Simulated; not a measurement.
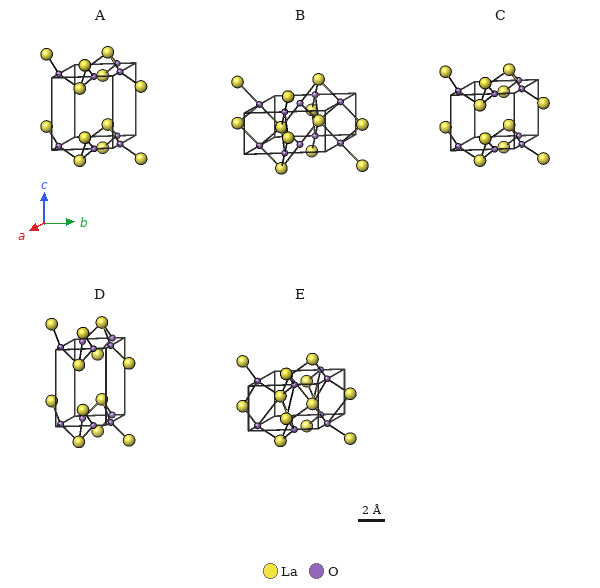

5 geometries from one relaxation of solid La2O3 (built on the La2O3-type type) (coarse preliminary run), in shuffled order. The picture is a ball-and-stick view of the cell of the calculation, seen slightly off an axis.

Method: DFT PBE, scalar-relativistic, plane waves, PAW. Set-up: plane-wave cutoff 420 eV; k-point mesh 6 × 6 × 4; occupations gaussian; smearing width 0.05 eV; no spin polarisation; cell and atoms relaxed; force threshold 0.03 eV/Å; at most 60 steps.

### Put them in the order of the run, from the start to the converged end.

D, A, C, E, B. They are steps 0, 5, 11, 20, 32, at +2728 meV per atom, +1188 meV per atom, +1137 meV per atom, +483 meV per atom relative to the last. The energy falls by 2728 meV per atom in 27 accepted moves (32 points after the start). The largest force component goes from 7.7 to 0.0031 eV/Å. The pressure goes from 39.56 to 0.06 GPa. The line search rejected the trial steps at points 10, 26 of the run, counted from 0. The SCF was repeated 3 times at an unchanged geometry on a basis and grid sized afresh for the cell, which shifted the energy by 349 meV per atom at most. The largest moves relative to the cell, 1.59 Å, are those of O atoms. By element the largest moves are O 1.59 Å, La 0.82 Å. The volume changes by +39.6 %, with a = b 3.943 → 6.366 Å (+61.4 %), c 6.140 → 3.289 Å (−46.4 %). Near-neighbour distances that change, for instance: O–O 1.707 → 5.513 Å, La–La 6.140 → 3.289 Å, La–O 4.845 → 2.467 Å, La–O 2.150 → 2.465 Å. New near contacts form: La–O (4.85 → 2.47 Å). Among the angles between lasting bonds that change: La–O–La 125.4° → 180.0°, O–La–O 74.7° → 80.4°. The space group (tolerance 0.01 Å) goes from P321 (No. 150) to P6/mmm (No. 191). Cost: 54 s on 4 threads of Intel(R) Xeon(R) CPU @ 2.80GHz (Skylake/Cascade Lake), with other jobs on the host, peak memory 0.49 GiB.

Limits of the set-up: without a dispersion correction the spacing of layers or molecules that only dispersion holds together is unreliable.
